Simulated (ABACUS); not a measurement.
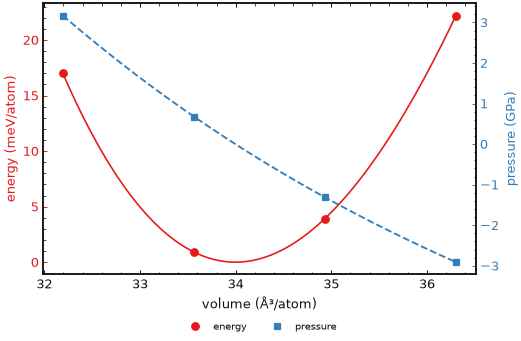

Method: DFT in plane waves or numerical atomic orbitals with pseudopotentials, no spin polarisation; energies at scaled volumes of the given cell, shape and fractions fixed, counted from the fit's minimum, third-order Birch-Murnaghan fit (ABACUS 3.10.1). Level: PBEsol.

- k mesh: 5×5×5
- occupations: Fermi–Dirac
- smearing width: 0.05 eV
- potentials: PseudoDojo NC SR 0.4.1 PBE standard
- wave cutoff: 1361 eV
- density cutoff: 5442 eV
- program settings: basis DZP

Cell as given: a = 10.876 Å, b = 10.876 Å, c = 10.876 Å, α = 22.92°, β = 22.92°, γ = 22.92°; 5 atoms.

**Figure.** Energy and pressure against volume for Bi₂Te₂Se, space group R-3m (No. 166).

A third-order Birch–Murnaghan fit gives V0 = 34.00 Å³/atom, B0 = 51.4 GPa and B′ = 4.6. The energy is 17.01 meV/atom at volume 32.19 Å³/atom and 22.20 meV/atom at 36.30 Å³/atom; the lowest computed point is at volume 33.56 Å³/atom (0.91 meV/atom), and no other minimum shows among the points. The pressure falls from 3.17 GPa at volume 32.19 Å³/atom to −2.91 GPa at 36.30 Å³/atom, and changes sign near 34.0 Å³/atom.

Caveats: home made orbitals; spin-orbit coupling left out, heavy elements; the atomic fractions, and in a volume scan the shape, are frozen while scaling, which makes layered, chain and framework solids too stiff.

Cost: 5 timed runs behind this (PBEsol equation of state; inputs of 5 atoms) took 31 s to 2.2 min of wall time each (median 32 s), on 4 MPI ranks of Intel Xeon 6975P-C (Granite Rapids). Launch command: `OMP_NUM_THREADS=1 mpirun -np 4 abacus > log`. The hosts were shared with other jobs.
